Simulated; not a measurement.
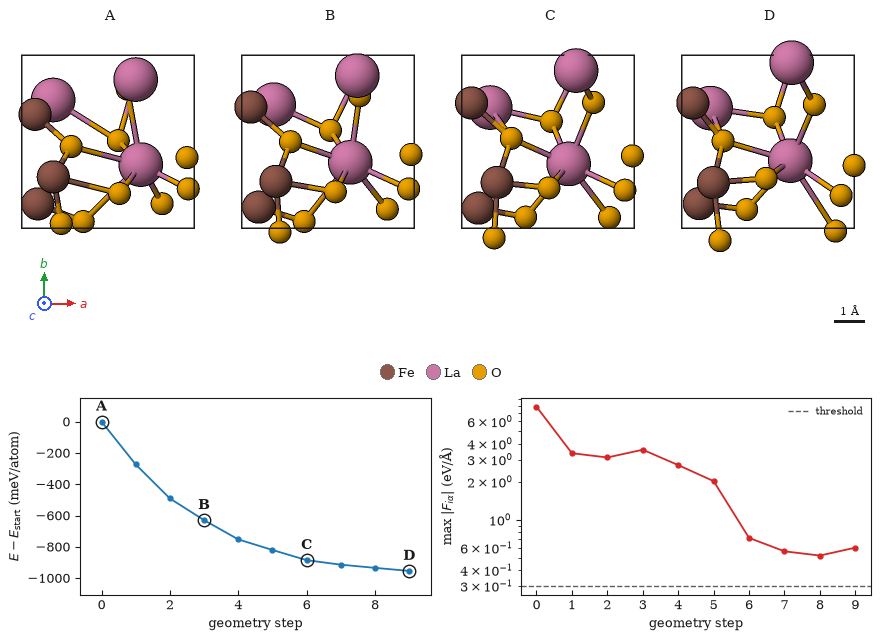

Frames of a relaxation of an amorphous cell of composition LaFeO₃ (coarse preliminary run), marked on the history of the run. Style: ball-and-stick. Shown: the cell of the calculation, along the c axis.

Computed with an electronic-structure code, DFT PBE, scalar-relativistic, plane waves, PAW. Set-up: plane-wave cutoff 420 eV; k-point mesh 1 × 1 × 1; occupations gaussian; smearing width 0.1 eV; collinear spin; atoms relaxed in a fixed cell; force threshold 0.3 eV/Å; at most 10 steps.

Describe the path.

Answer. The relaxation stopped without meeting its thresholds, so the last structure isn't shown to be converged. It used up its limit of 10 steps. The energy falls by 954 meV per atom in 9 geometry steps. Largest force component: 7.9 eV/Å at the start, 0.6 eV/Å at the end. The largest move is that of an O atom, 1.15 Å along [2 −1 1]. Largest moves by element: O 1.15 Å, La 0.69 Å, Fe 0.69 Å. The cell stays as it was. Near-neighbour distances that change, for instance: La–O 3.629 → 2.463 Å, Fe–O 2.871 → 1.741 Å, La–O 2.089 → 3.038 Å, Fe–O 2.744 → 1.840 Å. New near contacts form, among them: Fe–O (2.74 → 1.84 Å), Fe–O (2.87 → 1.74 Å), La–O (3.27 → 2.39 Å), La–O (3.58 → 2.82 Å). Among the angles between lasting bonds that change: La–O–La 136.3° → 89.7°, O–La–O 69.2° → 112.1°, O–La–O 75.0° → 117.3°. The run took 14 s on 8 threads of Intel(R) Xeon(R) 6975P-C (Granite Rapids), on a shared host, peak memory 0.55 GiB. From step 0 to 3: an O atom moves most (0.50 Å), energy −630 meV per atom. From step 3 to 6: an O atom moves most (0.53 Å), energy −256 meV per atom. From step 6 to 9: an O atom moves most (0.54 Å), energy −68.9 meV per atom.

| step | E − E(0), meV/atom | largest force component, eV/Å |
| --- | --- | --- |
| 0 | 0.00 | 7.8543 |
| 1 | -273.95 | 3.3661 |
| 2 | -491.31 | 3.1135 |
| 3 | -629.92 | 3.5866 |
| 4 | -752.83 | 2.7107 |
| 5 | -820.55 | 2.0235 |
| 6 | -885.53 | 0.7193 |
| 7 | -914.40 | 0.5632 |
| 8 | -934.69 | 0.5212 |
| 9 | -954.42 | 0.6019 |

Limits of the set-up: the periodic images lie only 5.9 Å apart, so the values are limited by the cell's size.
